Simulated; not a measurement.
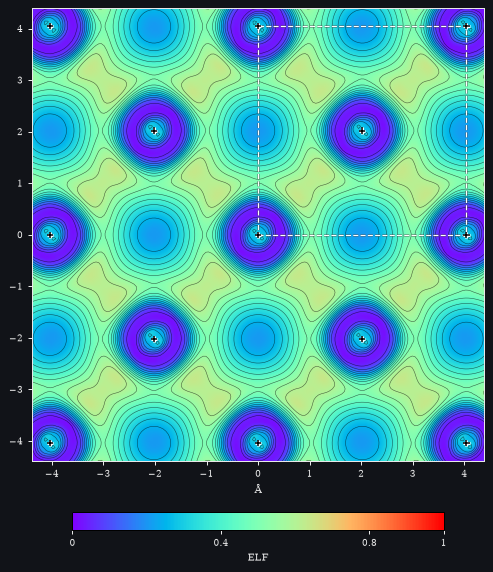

The electron localisation function on a plane through atoms (crosses mark nuclei in the plane).

Method: DFT PBE, scalar-relativistic, plane waves, PAW.

Candidates:
A. Al, a = 4.04 Å, b = 4.04 Å, c = 4.04 Å, α = 90.00°, β = 90.00°, γ = 90.00°. Space group Fm-3m; computed without spin polarisation.
B. SrNbO₃ (slab), a = 4.06 Å, b = 5.74 Å, c = 19.31 Å, α = 90.00°, β = 90.00°, γ = 90.00°. 

### Which candidate gave the map?

Candidate A: Al on the (100) plane of the conventional cell, which holds Al. Al–Al (2.86 Å): the ELF peaks at about 0.65 between the atoms.

Timing: of two timed runs behind this, the shorter needed 4.7 s of wall time and the longer 23 min, on one thread of Arm Neoverse N1 or Arm Neoverse V2. The hosts were shared with other jobs. The program was a development build.
